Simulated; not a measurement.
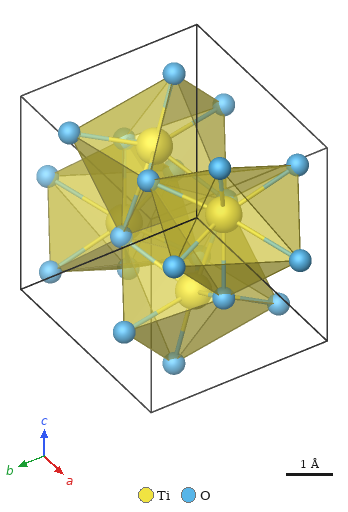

Crystalline TiO2 (set up in P2_1/c), before the relaxation. The picture is a polyhedral view of the cell of the calculation, seen from a free direction.

The run lets cell and atoms move.

Computed with an electronic-structure code, Kohn-Sham DFT of a periodic cell, PBE, built-in PAW.

Input
```yaml
crystal:
  lattice:
    - [4.8126997814, 0.0, 0.0]
    - [0.0, 4.87188446, 0.0]
    - [-0.8628854487, 0.0, 4.9665942755]
  atoms:
    - { symbol: Ti, position: [0.27743526, 0.05280836, 0.21314827] }
    - { symbol: Ti, position: [0.72256474, 0.55280836, 0.28685173] }
    - { symbol: Ti, position: [0.72256474, 0.94719164, 0.78685173] }
    - { symbol: Ti, position: [0.27743526, 0.44719164, 0.71314827] }
    - { symbol: O, position: [0.06383822, 0.17696552, 0.85155674] }
    - { symbol: O, position: [0.93616178, 0.67696552, 0.64844326] }
    - { symbol: O, position: [0.93616178, 0.82303448, 0.14844326] }
    - { symbol: O, position: [0.06383822, 0.32303448, 0.35155674] }
    - { symbol: O, position: [0.44536099, 0.75763174, 0.46677186] }
    - { symbol: O, position: [0.55463901, 0.25763174, 0.03322814] }
    - { symbol: O, position: [0.55463901, 0.24236826, 0.53322814] }
    - { symbol: O, position: [0.44536099, 0.74236826, 0.96677186] }
hamiltonian:
  xc: pbe
  pseudopotentials: { kind: paw }
kpoints:
  mp_grid: { grid: [5, 5, 5] }
scf:
  occupations: { method: fermi_dirac, width: 0.05 }
output:
  forces: true
  stress: true
  eigenvalues: true
  write_density: true
  write_potential: true
  elf: true
  volumetric_format: npy
relax:
  f_tol: 0.01
  max_steps: 40
  cell: { stress_tol: 0.05, p_target: 30.0 }
```

Launched with:
```bash
dft run input.yaml --threads 4 --pin off --max-ram 11264MiB --backend cpu --events-out ev --progress --plain --runs-dir out
```

What does the optimiser find from here?

Answer. The largest moves relative to the cell, 0.38 Å, are those of O atoms. Largest moves by element: O 0.38 Å, Ti 0.03 Å. The volume changes by −11.3 %, with a 4.813 → 4.568 Å (−5.1 %), b 4.872 → 4.852 Å (−0.4 %), c 5.041 → 4.706 Å (−6.6 %), β 99.9° → 98.0°. Near-neighbour distances that change, for instance: Ti–Ti 3.324 → 3.064 Å, O–Ti 2.197 → 2.014 Å, Ti–Ti 3.331 → 3.180 Å, Ti–Ti 3.170 → 3.040 Å. Among the angles between lasting bonds that change: Ti–O–Ti 96.5° → 103.0°, Ti–O–Ti 108.5° → 102.4°, Ti–O–Ti 104.5° → 98.6°. The space group stays P2_1/c (No. 14). The energy rises by 109 meV per atom in 9 accepted moves (11 points after the start). With the target pressure of 30 GPa, the enthalpy E + pV changes by −95.9 meV per atom. The largest force component goes from 0.09 to 0.001 eV/Å. The pressure goes from 4.10 to 29.98 GPa. At 2 points the geometry stayed and the basis and grid were re-selected for the new cell (energy shift of 2.8 meV per atom at most each time).

History of the run:

```tsv
step	E − E(0), meV/atom	largest force component, eV/Å	pressure, GPa	volume, Å³/atom	note
0	0.00	0.0899	4.10	9.704	
1	67.92	0.2638	27.16	8.937	
2	82.58	0.1679	31.10	8.838	
3	92.92	0.3382	29.88	8.742	
4	86.32	0.2345	28.26	8.758	
5	96.76	0.2658	28.85	8.668	
6	104.86	0.0266	30.40	8.617	
7	102.66	0.0048	30.01	8.629	
8	105.46	0.0044	29.35	8.629	same geometry, new basis
9	109.32	0.0051	30.02	8.608	
10	109.38	0.0010	30.00	8.607	
11	109.49	0.0010	29.98	8.607	same geometry, new basis
```

After the run, drawn alike:

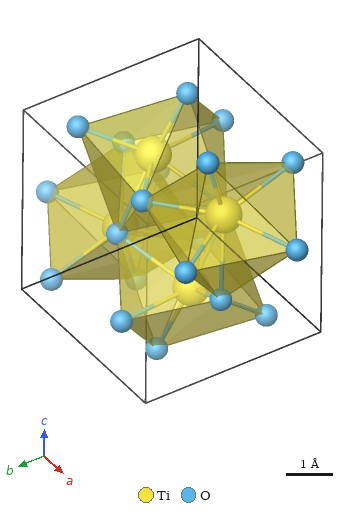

A run of the PBE cell relaxation behind this (12 atoms in its input) took 1.8 min (wall time) on 4 threads of Arm Neoverse N1, with a peak memory of 0.62 GiB. The host was shared, so the time is rough. The program was a development build.
